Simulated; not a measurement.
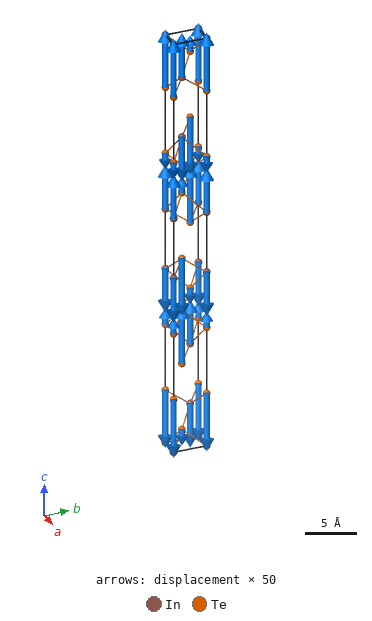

A relaxation of solid In$_{3}$Te$_{4}$ (set up in R-3m). The starting structure is drawn; blue arrows show the displacements (the part carried along by the change of the cell is left out), magnified 50 times.

Style: ball-and-stick. Shown: the conventional cell (3 times the calculation's cell), slightly off an axis. Lengths and directions refer to the drawn axes.

The calculation used DFT PBE, scalar-relativistic, plane waves, PAW.

The input:
```yaml
crystal:
  lattice:
    - [2.1702879, 1.2530163, 13.84642601]
    - [-2.1702879, 1.2530163, 13.84642601]
    - [0.0, -2.50603261, 13.84642601]
  atoms:
    - { symbol: In, position: [0.0, 0.0, 0.0] }
    - { symbol: In, position: [0.426633, 0.426633, 0.426633] }
    - { symbol: In, position: [0.573367, 0.573367, 0.573367] }
    - { symbol: Te, position: [0.128768, 0.128768, 0.128768] }
    - { symbol: Te, position: [0.871232, 0.871232, 0.871232] }
    - { symbol: Te, position: [0.29060701, 0.29060701, 0.29060701] }
    - { symbol: Te, position: [0.70939299, 0.70939299, 0.70939299] }
basis:
  ecutwfc: 420
kpoints:
  mp_grid: { grid: [12, 12, 12] }
hamiltonian:
  xc: pbe
scf:
  occupations: { method: gaussian, width: 0.1 }
output:
  forces: true
  stress: true
  eigenvalues: true
  write_density: true
  write_potential: true
  elf: true
  volumetric_format: npy
relax:
  adjacent_minimum: "off"
  f_tol: 0.01
  max_steps: 80
  cell: { stress_tol: 0.05 }
```

Command:
```bash
dft run input.yaml --threads 4 --pin off --max-ram 8192MiB --backend cpu --events-out ev --progress --plain --runs-dir out
```

> What did the optimiser do to the structure, and how much energy did it gain?

The energy falls by 1.2 meV per atom in 3 accepted moves (5 points after the start). Largest force component: 0.057 eV/Å at the start, 0.0032 eV/Å at the end. The pressure goes from −0.07 to −0.01 GPa. The line search rejected the trial step at point 1 of the run, counted from 0. At 1 point the geometry stayed and the basis and grid were re-selected for the new cell (energy shift of 0.1 meV per atom at most each time). The largest moves relative to the cell, 0.12 Å, are those of Te4 and Te5. Te5 goes along +c. By element the largest moves are Te 0.12 Å, In 0.09 Å. The drawn cell changes as follows: a = b 4.341 → 4.340 Å (0.0 %), c 41.539 → 42.200 Å (+1.6 %); the volume changes by +1.6 %. Some distances before and after: In2–Te7 3.270 → 3.254 Å. The space group stays R-3m (No. 166). The run took 13 min on 4 threads of AMD EPYC 7571, on a shared host, peak memory 2 GiB.
